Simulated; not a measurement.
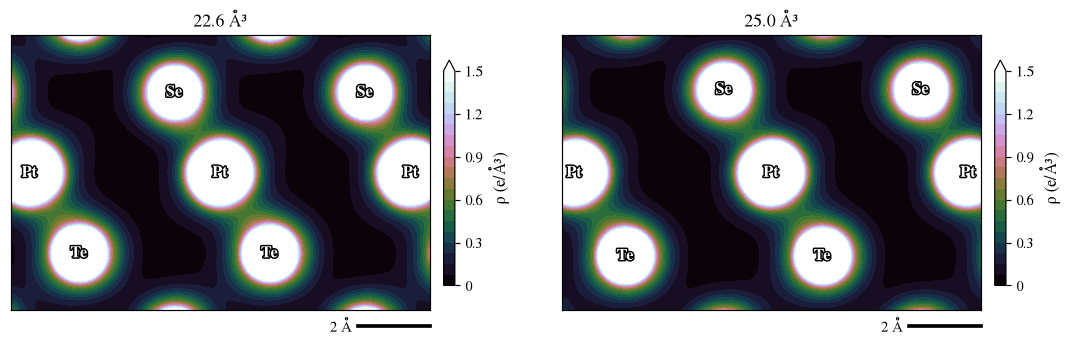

TePtSe. The valence electron density of cells scaled evenly to different volumes (given per atom above each panel), on the (110) plane of each (indices in the axes of the cell below), at one length scale and on one colour scale.

A structure from a database of computed crystals, not necessarily the ambient phase.

Method: Kohn-Sham DFT of a periodic cell, r2SCAN, built-in PAW.

The largest cell:

```
Pt Te Se
1.0
     3.98431    0.00000    0.00000
    -1.99215    3.45051    0.00000
     0.00000    0.00000    5.44719
Pt Te Se
1 1 1
Direct
  0.33333 0.66667 0.99249
  0.00000 0.00000 0.25261
  0.66667 0.33333 0.75490
```

| volume (Å³/atom) | Pt–Se contact in the plane (Å) | ρ at its midpoint (e/Å³) | pressure (GPa) | 
| --- | --- | --- | --- |
| 22.61 | 2.554 | 0.531 | 5.0 | 
| 23.08 | 2.571 | ? | ? | 
| 24.96 | 2.639 | 0.457 | −5.4 | 

Q: What values belong in the row with question marks?

A: Over the known rows ln ρ falls by 1.77 per Å of Pt–Se distance (the line through the two), which gives 0.515 e/Å³ at 2.571 Å; the calculation gives 0.515 e/Å³. For the pressure, a straight line in volume between the neighbouring rows gives 2.9 GPa; the calculation gives 2.4, lower because pressure rises ever faster on compression.

Run times: 3 timed runs behind this (r2SCAN single point; inputs of 3 atoms) took 19 to 23 s of wall time each, on 2 threads of Intel Xeon at 2.5 GHz (Skylake/Cascade Lake). Launch command: `dft run input.yaml --threads 2 --pin off --max-ram 5632MiB --backend cpu --events-out ev --progress --plain --runs-dir out`. The hosts were shared with other jobs. The program was a development build.
